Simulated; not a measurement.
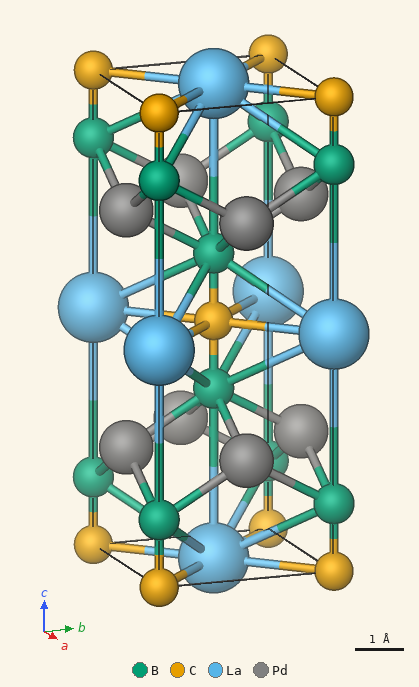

Ball-and-stick representation of a periodic structure, projected slightly off an axis. The box is the conventional unit cell; atoms on or close to its faces, edges and corners are drawn wherever they repeat.

LaB₂Pd₂C, space group I4/mmm (No. 139), a = 3.964 Å, b = 3.964 Å, c = 10.384 Å, α = 90.00°, β = 90.00°, γ = 90.00°. Its origin is a structure listed in the Materials Project. Earlier steps of the study may have refined or changed the cell and positions. An electronic-structure calculation with the program was run on it.

This one geometry was computed with an electronic-structure code (DFT, plane waves, PAW) at three levels of theory: r2SCAN, PBE with spin-orbit coupling and PBE.

Which level gives the highest pressure at this volume, and what does that say about its equilibrium volume?

Highest: PBE with spin-orbit coupling (-0.3 GPa) and PBE (-0.3 GPa), which points to the largest equilibrium volume. Lowest, with the smallest volume: r2SCAN (-1.9 GPa). Levels within 0.5 GPa of each other can't be told apart.

How does the band gap change with the level of theory?

All levels give a metal.

Collect the results in a table.

| level | cutoff (eV) | k-mesh of the run's cell | gap (eV) | pressure (GPa) |
| --- | --- | --- | --- | --- |
| r2SCAN | 500 | 10×10×10 | metal | -1.9 |
| PBE with spin-orbit coupling | 420 | 10×10×10 | metal | -0.3 |
| PBE | 420 | 10×10×10 | metal | -0.3 |

Gaps are taken on the k-mesh, the band path or extra points of each run.

Wall time of the runs with 6 atoms in the input: PBE single point, 2.7 s on 8 threads of AMD EPYC 7R43 (Zen 3); r2SCAN single point, 12 s on 8 threads of Intel Xeon at 2.5 GHz (Skylake/Cascade Lake); PBE single point with spin-orbit coupling, 86 s on 8 threads of AMD EPYC 7R43 (Zen 3). This isn't a like-for-like benchmark. The hosts were shared with other jobs. The program was a development build.
